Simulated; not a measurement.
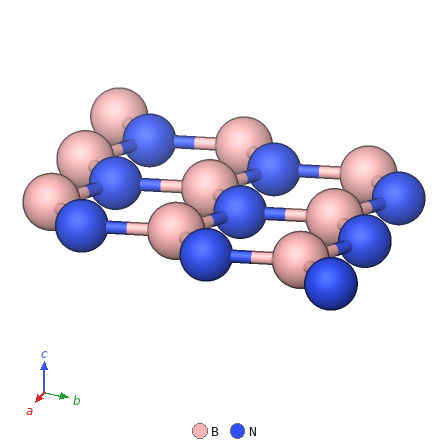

System: BN (a slab or sheet, periodic in two directions). The picture shows the slab (repeated in the plane, vacuum cut away).

Structure:
```xyz
2
Lattice="2.5088 0.0014 0.0000 1.2531 2.1734 0.0000 0.0000 0.0000 26.0000" Properties=species:S:1:pos:R:3 pbc="T T T"
B     1.8809    1.0874   13.0000
N     3.1349    1.8123   13.0000
```

Input of one of the runs behind the figure:
```
crystal:
  lattice:
    - [2.50875422, 0.0014657218, 0.0]
    - [1.2531178371, 2.2168393549, 0.0]
    - [0.0, 0.0, 26.0]
  atoms:
    - { symbol: B, position: [0.4999824925, 0.4999824925, 0.5] }
    - { symbol: "N", position: [0.8333175175, 0.8333175175, 0.5] }
  periodic: [true, true, false]
basis:
  ecutwfc: 420
kpoints:
  mp_grid: { grid: [10, 10, 1] }
  band_path:
    path:
      - [0, 0, 0]
      - [0.5, 0, 0]
      - [0.6666666666667, 0.3333333333333, 0]
      - [0, 0, 0]
    npoints: 8
hamiltonian:
  xc: pbe
  dispersion: d3bj
scf:
  occupations: { method: gaussian, width: 0.02 }
output:
  forces: true
  stress: true
  eigenvalues: true
  write_density: true
  write_potential: true
  elf: true
  volumetric_format: npy
relax:
  adjacent_minimum: "off"
  f_tol: 0.01
  max_steps: 40
```

Run as:
```bash
dft run input.yaml --threads 1 --pin off --max-ram 3072MiB --backend cpu --events-out ev --progress --plain --runs-dir out
```

Computed with an electronic-structure code: a free-standing sheet under strain in its plane, atoms relaxed at each strain, energy counts from the given unstrained cell, the sheet is isolated along c, plane waves with PAW datasets, Γ-centred k mesh. Level: PBE with D3(BJ), no spin polarisation.

- wave cutoff: 420 eV
- k mesh: 10×10×1
- occupations: Gaussian
- smearing width: 0.02 eV
- boundary: isolated
- strain kind: along y

Describe the result: the energy change against strain. The strain takes the values −2, 0, 2, 5 %.

The energy rises on both sides of the starting structure, which is therefore the lowest of these points. The energy change is 20 meV/cell at strain −2 % and 114 meV/cell at 5 %; the lowest computed point is at strain 0 % (0 meV/cell), and no other minimum shows among the points.

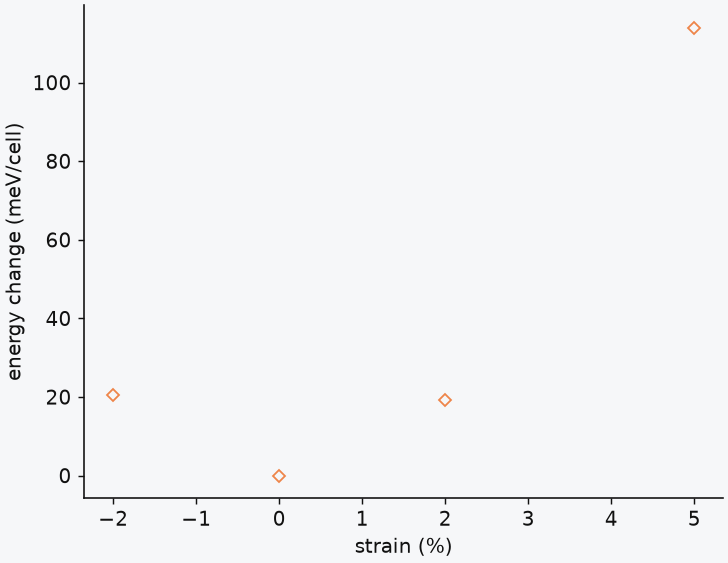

Limits of the calculation: gap smaller between mesh points; xc potential rough in thin density.

Wall time of the runs with 2 atoms in the input: PBE+D3(BJ) cell relaxation, 23 s; PBE+D3(BJ) relaxation (3 runs), 35 to 40 s each. They ran on one thread (processor not recorded). This isn't a like-for-like benchmark. The program was a development build.
